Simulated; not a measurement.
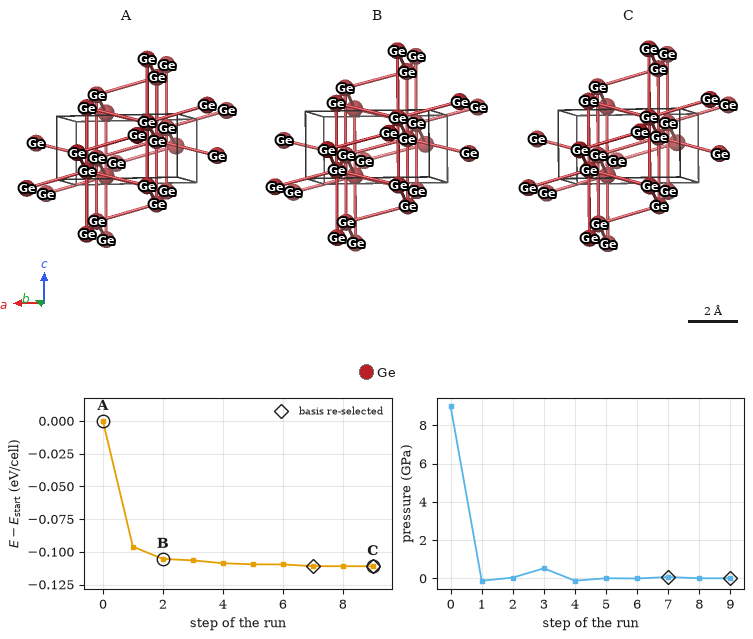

Frames of a relaxation of a crystal of Ge (set up in P-1), marked on the history of the run. Style: ball-and-stick. Shown: the conventional cell (2 times the calculation's cell), from a free direction. Lengths and directions refer to the drawn axes.

Case: all atoms moved at random, sigma 0.02 Å for each component, cell strained at random, sigma 0.03; relaxed back.

Level of theory: DFT PBEsol, scalar-relativistic, plane waves, PAW.

Input
```yaml
crystal:
  lattice:
    - [-2.5262539603, 2.4882962335, 1.2959928085]
    - [2.5232927655, -2.5074866632, 1.3257581682]
    - [2.5660030185, 2.5472613404, -1.3311933111]
  atoms:
    - { symbol: Ge, position: [0.1217454909, 0.8734792534, 0.2496789345] }
    - { symbol: Ge, position: [0.8782545091, 0.1265207466, 0.7503210655] }
basis:
  ecutwfc: 420
kpoints:
  mp_grid: { grid: [14, 14, 14] }
hamiltonian:
  xc: pbesol
scf:
  occupations: { method: gaussian, width: 0.15 }
output:
  forces: true
  stress: true
  eigenvalues: true
relax:
  adjacent_minimum: "off"
  f_tol: 0.01
  max_steps: 80
  cell: { stress_tol: 0.1 }
```

Run as
```bash
dft run input.yaml --threads 1 --pin off --max-ram 2560MiB --backend cpu --events-out ev --progress --plain --runs-dir out
```

Question: What happens along the run?

Answer: The largest moves relative to the cell, 0.009 Å, are those of Ge1 and Ge2. Ge1 goes roughly along [−1 1 −3]. The drawn cell changes as follows: a 5.036 → 5.085 Å (+1.0 %), b 5.089 → 5.085 Å (−0.1 %), c 2.622 → 2.840 Å (+8.3 %), α 90.1° → 90.0°, β 90.8° → 90.0°, γ 89.1° → 90.0°; the volume changes by +9.3 %. Among the contacts that change: Ge1–Ge1 2.622 → 2.840 Å, Ge1–Ge2 2.604 → 2.640 Å, Ge1–Ge2 (another image) 2.630 → 2.640 Å. Bond angles that change, for instance: Ge2–Ge1–Ge2 151.6° → 148.8°. The space group (tolerance 0.01 Å) goes from P-1 (No. 2) to I4_1/amd (No. 141). Over 7 accepted moves (9 points after the start) the energy falls by 0.111 eV per cell of the calculation. Largest force component: 0.039 eV/Å at the start, 0.00012 eV/Å at the end. The pressure goes from 8.98 to 0.01 GPa. At 2 points the geometry stayed and the basis and grid were re-selected for the new cell (energy shift of 1.4 meV per cell of the calculation at most each time). The run took 3.6 min on 1 thread of Intel(R) Xeon(R) 6975P-C (Granite Rapids), on a shared host, peak memory 1.1 GiB. Energy changes below include the shifts from bases selected anew. From step 0 to 2: Ge atoms move most (0.03 Å), volume +9.2 %, energy −0.105 eV per cell of the calculation. From step 2 to 9: Ge atoms move most (0.03 Å), volume +0.1 %, energy −5.6 meV per cell of the calculation.
